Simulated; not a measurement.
## Two runs on TaRu

System: TaRu (Pm-3m, 2 atoms in the cell).
Method of run 1: DFT PBEsol, scalar-relativistic, plane waves, PAW, no spin polarisation.

The structure derives from an entry of the Crystallography Open Database. Text and figures count atoms from 1; the logs count them from 0 in places.

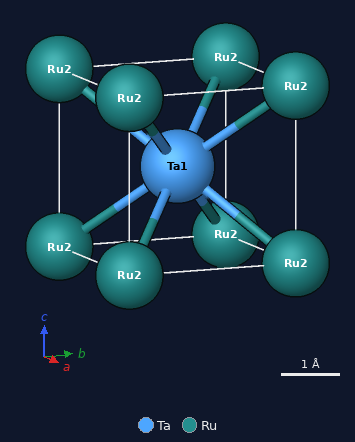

Fig. 1: The input geometry (ball-and-stick view of the cell of the calculation, seen slightly off an axis; atoms are numbered from 1 in the order of the input). An atom can appear more than once, as a periodic image.

**Input, run 1**
```yaml
crystal:
  lattice:
    - [3.1395377553, 0.0, 0.0]
    - [0.0, 3.1395377553, 0.0]
    - [0.0, 0.0, 3.1395377553]
  atoms:
    - { symbol: Ta, position: [0.5, 0.5, 0.5] }
    - { symbol: Ru, position: [0.0, 0.0, 0.0] }
basis:
  ecutwfc: 420
kpoints:
  mp_grid: { grid: [14, 14, 14] }
hamiltonian:
  xc: pbesol
scf:
  occupations: { method: gaussian, width: 0.1 }
output:
  forces: true
  stress: true
  eigenvalues: true
relax:
  adjacent_minimum: "off"
  f_tol: 0.005
  max_steps: 80
  cell: { stress_tol: 0.05 }
```

Launched with:
```bash
dft run input.yaml --threads 2 --pin off --max-ram 5120MiB --backend cpu --events-out ev --progress --plain --runs-dir out
```

Hardware: 2 threads of AMD EPYC (Zen 3), 32 GiB of memory available, shared host.

**Output, shortened to warnings, some set-up lines, iterations and results (run 1)**
```
Basis set: ecut = 420 eV, 619 PW (Γ), exchange–correlation on 48×48×48 points (8 copies of the dense FFT grid, shifted against one another)
Symmetry: 48 space group operations
k-points: 120 of 2744
Initial density: superposition of atomic densities (neutral atoms: chi_scale 0, normalization atom), corrected by the library's trained network
[...]
SCF iter   1: F=—  HF=-15623.531889 eV  |F-HF|=—  |Δ(HF+E_count)|=         —  Δρ=1.38e-2  dr2=8.72e-2  ethr=1.77e-3  ⟨swp⟩=5.1  Hψ=9714  notcnv=0
SCF iter   2: F=—  HF=-15623.526970 eV  |F-HF|=—  |Δ(HF+E_count)|=   4.92e-3  Δρ=8.51e-3  dr2=3.80e-2  ethr=3.01e-4  ⟨swp⟩=1.0  Hψ=3241  notcnv=0
SCF iter   3: F=—  HF=-15623.523287 eV  |F-HF|=—  |Δ(HF+E_count)|=   3.68e-3  Δρ=1.74e-3  dr2=1.16e-3  ethr=1.31e-4  ⟨swp⟩=1.1  Hψ=2277  notcnv=0
SCF iter   4: F=—  HF=-15623.523124 eV  |F-HF|=—  |Δ(HF+E_count)|=   1.63e-4  Δρ=2.92e-4  dr2=1.16e-5  ethr=4.00e-6  ⟨swp⟩=2.3  Hψ=3518  notcnv=0
SCF iter   5: F=—  HF=-15623.523117 eV  |F-HF|=—  |Δ(HF+E_count)|=   6.94e-6  Δρ=2.47e-5  dr2=2.05e-7  ethr=4.01e-8  ⟨swp⟩=2.8  Hψ=4128  notcnv=0
[... 24 lines ...]
SCF iter   6: F=-15623.523117 eV  HF=-15623.523117 eV  |F-HF|=5.46e-12  |Δ(HF+E_count)|=  9.09e-12  Δρ=1.04e-8  dr2=3.11e-14  ethr=1.00e-12  ⟨swp⟩=1.0  Hψ=2280  notcnv=0
SCF iter   7: F=-15623.523117 eV  HF=-15623.523117 eV  |F-HF|=9.09e-12  |Δ(HF+E_count)|=  9.09e-12  Δρ=5.27e-9  dr2=8.18e-15  ethr=1.00e-12  ⟨swp⟩=1.0  Hψ=2280  notcnv=0
SCF iter   8: F=-15623.523117 eV  HF=-15623.523117 eV  |F-HF|=1.09e-11  |Δ(HF+E_count)|=  3.64e-12  Δρ=2.67e-9  dr2=2.03e-15  ethr=1.00e-12  ⟨swp⟩=2.0  Hψ=6644  notcnv=0
SCF 4 converged in 8 iterations: F = -15623.523117 eV  dr2 = 2.03e-15
relax step   4: F+E_penalty+E_count = -15623.52311733 eV  Δ(F+E_penalty+E_count) = -1.719e-6 eV  max|allowed force component| = 1.519e-29 eV/Å  Δτ_max = 0.0000 Å  P = +0.000 …
basis re-selected at this cell: Δ(F+E_penalty+E_count) = -1.719e-6 eV, ΔP = +0.000 GPa vs the last step (what re-selecting the basis moved, of the pressure what is left beyond the Pulay correction that the steps carried, after the strain that the cell walked since its last selection, with what the …
SCF converged after 8 iterations
Free energy (F): -15623.523117 eV
Harris-Foulkes:  -15623.523117 eV  (|F-HF|=1.09e-11)
Internal energy: -15623.506359 eV  (E = F + TS)
E sigma→0 (E₀):  -15623.514738 eV
Entropy (-TS):   -0.016758 eV (-8.379 meV/atom)
Fermi energy:    22.070188 eV
--- Per-component energies (eV) ---
  E_band       = -160.985758
  E_kinetic    = 881.965329
  E_local      = -1893.710004  (includes V_loc(G=0)·N_el)
  E_nonlocal   = 362.386570
  E_hartree    = 634.920589
  E_xc         = -407.167234
  E_vxc        = -443.405732  (∫ρ·V_xc dr)
  E_paw        = -11672.273571  (= ΣΔE_a)
  E_vpaw       = -338.063035  (= ΣTr[D̂ρ^β])
  E_aug_tail   = -0.000063  (compensation charges beyond the density's cutoff)
  E_ewald      = -3530.094917
  E_core_change = 0.466942  (= ΣΔE_core)
  E_smearing   = -0.016758  (= −TS)
  E_closure    = 0.000000  (closes the sum)
  Σ components = -15623.523117   (vs F -15623.523117, Δ=0.00e0)
--- Forces (eV/Å), atoms counted from 1 ---
  atom   1  Ta     0.00000000    -0.00000000    -0.00000000
  atom   2  Ru     0.00000000    -0.00000000    -0.00000000
  max |Σ_I F_I| component: 3.06e-29 eV/Å
--- Stress (GPa, compression-positive) ---
        0.000083       0.000000       0.000000
        0.000000       0.000083      -0.000000
        0.000000      -0.000000       0.000083
  P = ⅓ Tr σ = 0.0001 GPa (0.001 kbar)
--- Relaxed structure (3 steps of the walk, 2 accepted, 1 SCFs on fresh bases) ---
  F+E_penalty+E_count = -15623.52311733 eV   max|allowed force component| = 1.519e-29 eV/Å   (the final SCF, on the basis selected at the relaxed cell)
  cell:  # Å, volume = 30.9534 Å³
    - [3.139806798039837, 0.0, 0.0]
    - [0.0, 3.139806798039837, 0.0]
    - [0.0, 0.0, 3.139806798039837]
  atoms:
    - { symbol: Ta, position: [0.5, 0.5, 0.5] }
    - { symbol: Ru, position: [-1.859746260893582e-47, 1.7344313272982137e-48, 1.7435121195877332e-48] }
```

The input of run 2 differs as follows (lines with − go, lines with + come):
```diff
+  max_iter: 75
+magnetization:
+  spin_polarized: true
+  initial_magnetization: 40
```

Predict how the results change.

The energy is the same within 0.01 meV per atom. With spin allowed, the absolute moment of the cell comes to 0.00 μB. The SCF takes 42 iterations over all geometry steps against 26. On the same kind of shared host run 2 took about 5.1 times as long. The two runs start from different initial densities, which also moves the count.

**Output, shortened to warnings, some set-up lines, iterations and results (run 2)**
```
Warning: where an SCF of this run starts from atoms to list the orders of its open shells, Ta (site 0, from 0) starts with 3.00 μB on its 5d shell, in the place of the 20.00 μB that the deck gives it: its open shells can hold no more by Hund's first rule. To start from spheres of the given moment, type scf.initial_density.shell_occupations: []
Warning: where an SCF of this run starts from atoms to list the orders of its open shells, Ru (site 1, from 0) starts with 3.00 μB on its 4d shell and 1.00 μB on its 5s shell, in the place of the 20.00 μB that the deck gives it: its open shells can hold no more by Hund's first rule. To start from spheres of the given moment, type scf.initial_density.shell_occupations: []
WARN: the starting moments were not kept: the SCF closed with an absolute magnetisation of 1.4e-5 μB, where they sum to 40 μB in size (2 sites). That is at most 0.1 of that sum. Measured as dr2_m measures the in/out step, that magnetisation stands 8.5e-11 eV from none, at or under the dr2_threshold of 1.0e-7 eV: it is no larger than a step whose dr2_m would equal this threshold. The system may …
Basis set: ecut = 420 eV, 619 PW (Γ), exchange–correlation on 48×48×48 points (8 copies of the dense FFT grid, shifted against one another)
Symmetry: 48 space group operations
k-points: 120 of 2744
Initial density: superposition of atomic densities (chi_scale 0.1, normalization cell)
[...]
SCF iter   1: F=—  HF=-15619.215019 eV  |F-HF|=—  |Δ(HF+E_count)|=         —  Δρ=1.15e-1 (↑1.15e-1 ↓7.59e-2)  dr2=3.42e0  dr2_m=2.02e0  M=2.564 μB ∫|m|=2.564 μB  β_m=0.30  …
SCF iter   2: F=—  HF=-15620.091983 eV  |F-HF|=—  |Δ(HF+E_count)|=   8.77e-1  Δρ=8.72e-2 (↑8.72e-2 ↓6.29e-2)  dr2=1.20e0  dr2_m=1.38e0  M=1.993 μB ∫|m|=1.993 μB  β_m=0.65  …
SCF iter   3: F=—  HF=-15623.421880 eV  |F-HF|=—  |Δ(HF+E_count)|=    3.33e0  Δρ=3.42e-2 (↑3.42e-2 ↓1.59e-2)  dr2=7.47e-1  dr2_m=9.04e-2  M=0.801 μB ∫|m|=0.821 μB  β_m=0.57  …
SCF iter   4: F=—  HF=-15623.480969 eV  |F-HF|=—  |Δ(HF+E_count)|=   5.91e-2  Δρ=1.03e-2 (↑4.83e-3 ↓1.03e-2)  dr2=2.82e-2  dr2_m=1.19e-2  M=0.456 μB ∫|m|=0.519 μB  β_m=0.66  …
SCF iter   5: F=—  HF=-15623.522489 eV  |F-HF|=—  |Δ(HF+E_count)|=         —  Δρ=1.25e-2 (↑1.05e-2 ↓1.25e-2)  dr2=5.45e-3  dr2_m=3.74e-2  M=0.292 μB ∫|m|=0.308 μB  β_m=0.66  …
[... 40 lines ...]
SCF iter   4: F=—  HF=-15623.523117 eV  |F-HF|=—  |Δ(HF+E_count)|=  1.46e-11  Δρ=6.60e-8 (↑6.60e-8 ↓6.43e-8)  dr2=6.00e-12  dr2_m=4.90e-16  M=-0.000 μB ∫|m|=0.000 μB  …
SCF iter   5: F=—  HF=-15623.523117 eV  |F-HF|=—  |Δ(HF+E_count)|=  1.82e-12  Δρ=6.00e-8 (↑5.76e-8 ↓6.00e-8)  dr2=5.99e-12  dr2_m=6.65e-16  M=0.000 μB ∫|m|=0.000 μB  β_m=0.84 …
SCF iter   6: F=-15623.523117 eV  HF=-15623.523117 eV  |F-HF|=3.64e-12  |Δ(HF+E_count)|=  1.82e-12  Δρ=1.61e-8 (↑1.56e-8 ↓1.61e-8)  dr2=4.20e-13  dr2_m=3.46e-17  M=0.000 μB …
SCF 4 converged in 6 iterations: F = -15623.523117 eV  dr2 = 4.20e-13
relax step   4: F+E_penalty+E_count = -15623.52311733 eV  Δ(F+E_penalty+E_count) = -1.719e-6 eV  max|allowed force component| = 9.203e-31 eV/Å  Δτ_max = 0.0000 Å  P = +0.000 …
basis re-selected at this cell: Δ(F+E_penalty+E_count) = -1.719e-6 eV, ΔP = +0.000 GPa vs the last step (what re-selecting the basis moved, of the pressure what is left beyond the Pulay correction that the steps carried, after the strain that the cell walked since its last selection, with what the …
SCF converged after 6 iterations
Magnetization: 0.0000 μB (14.5000 up, 14.5000 down)
Absolute magnetization: 0.0000 μB (∫|ρ↑−ρ↓|, with the PAW one-centre terms)
Spin contamination: 0.0000 ħ² per cell (⟨S²⟩ above its minimum at these occupations)
Per-site moments (μB) at R_I (Å): [(5.594774875488086e-9, 1.1216504765782687), (3.4189881666082816e-8, 1.1216504765782687)]
Free energy (F): -15623.523117 eV
Harris-Foulkes:  -15623.523117 eV  (|F-HF|=3.64e-12)
Internal energy: -15623.506359 eV  (E = F + TS)
E sigma→0 (E₀):  -15623.514738 eV
Entropy (-TS):   -0.016758 eV (-8.379 meV/atom)
Fermi energy:    22.070181 eV
--- Per-component energies (eV) ---
  E_band       = -160.985927
  E_kinetic    = 881.965310
  E_local      = -1893.710415  (includes V_loc(G=0)·N_el)
  E_nonlocal   = 362.386574
  E_hartree    = 634.920721
  E_xc         = -407.167226
  E_vxc        = -443.405722  (∫ρ·V_xc dr)
  E_paw        = -11672.273571  (= ΣΔE_a)
  E_vpaw       = -338.063034  (= ΣTr[D̂ρ^β])
  E_aug_tail   = -0.000063  (compensation charges beyond the density's cutoff)
  E_ewald      = -3530.094631
  E_core_change = 0.466942  (= ΣΔE_core)
  E_smearing   = -0.016758  (= −TS)
  E_closure    = -0.000000  (closes the sum)
  Σ components = -15623.523117   (vs F -15623.523117, Δ=0.00e0)
--- Forces (eV/Å), atoms counted from 1 ---
  atom   1  Ta     0.00000000     0.00000000     0.00000000
  atom   2  Ru    -0.00000000     0.00000000     0.00000000
  max |Σ_I F_I| component: 2.37e-30 eV/Å
--- Stress (GPa, compression-positive) ---
        0.000019      -0.000000       0.000000
       -0.000000       0.000019      -0.000000
        0.000000      -0.000000       0.000019
  P = ⅓ Tr σ = 0.0000 GPa (0.000 kbar)
--- Relaxed structure (3 steps of the walk, 2 accepted, 1 SCFs on fresh bases) ---
  F+E_penalty+E_count = -15623.52311733 eV   max|allowed force component| = 9.203e-31 eV/Å   (the final SCF, on the basis selected at the relaxed cell)
  cell:  # Å, volume = 30.9534 Å³
    - [3.139807052553384, 6.419766481290786e-35, 0.0]
[...]
```

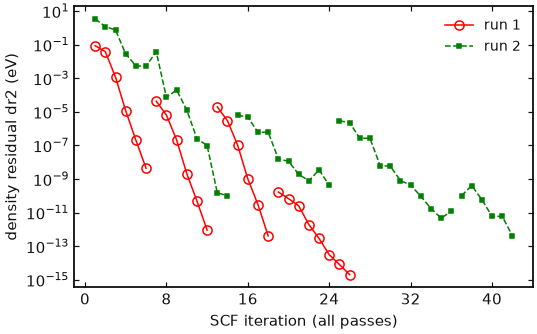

Fig. 2: Convergence of the two runs: density residual dr2 against the SCF iteration. A break in a curve parts two SCF passes. Run 1 takes 26 iterations in all, and run 2 takes 42.

**The two runs side by side**

| quantity | run 1 | run 2 |
| --- | --- | --- |
| outcome | converged | converged |
| free energy per atom (eV) | −7811.7616 | −7811.7616 |
| energy per atom, smearing taken to zero (eV) | −7811.7574 | −7811.7574 |
| gap on the mesh (eV) | 0.00 | 0.00 |
| pressure (GPa) | 0.00 | 0.00 |
| largest force (eV/Å) | 0.000 | 0.000 |
| SCF iterations | 26 | 42 |
| irreducible k-points | 120 | 120 |
| net moment of the cell (μB) | – | 0.00 |
| absolute moment of the cell (μB) | – | 0.00 |
| wall time (shared host) | 7.8 s | 40 s |

For run 1: Spin–orbit coupling is left out, which matters for Ta. For run 2: This input holds a deliberate fault: an impossible spin (`magnetization`). It hardly changed the energy here: the run converged to that of the sound run within 1 meV per atom. Warnings: some starting moments were not kept.
